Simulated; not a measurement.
```
Gd P
1.0
     0.00000    2.86994    2.86994
     2.86994    0.00000    2.86994
     2.86994    2.86994    0.00000
Gd P
1 1
Direct
  0.00000 0.00000 0.00000
  0.50000 0.50000 0.50000
```

Space group Fm-3m; a structure from a database of computed crystals, not necessarily the ambient phase.

Method: DFT, PBE, PAW with the program's default frozen-core files, fully relativistic files with spin-orbit coupling.

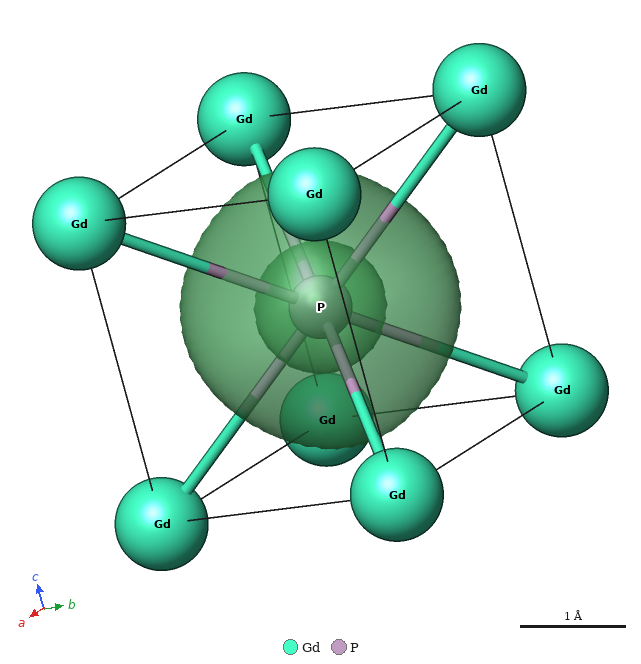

GdP. Isosurface of the ELF at 0.7 (green), seen slightly off an axis. Only the valence region is drawn (cores and ρ < 0.01 e/Å³ removed). Sticks mark near contacts.

In a PAW calculation such maps are meaningful between the atoms, not at the nuclei.

What do the ELF domains correspond to?

The ELF exceeds this value in one region wrapped around P (its valence shell), counted in one cell of 2 atoms. Any copies at cell faces, edges or corners count once. Along the contacts the grid gives the following. Gd–P (2.87 Å): the ELF peaks at about 0.85 in the valence shell of P, 0.9 Å from its nucleus, and drops to about 0.20 between the two atoms.

Does the calculation give a band gap?

It has no gap at the Fermi level in this calculation.

Cost: the run behind this (2 atoms in its input) needed 17 s on 3 threads of Arm Neoverse V1, with a peak memory of 0.56 GiB. The command was `dft run input.yaml --threads 3 --pin off --max-ram 6144MiB --backend cpu --events-out ev --progress --plain --runs-dir out`. The host was shared, so the time is rough. The program was a development build.
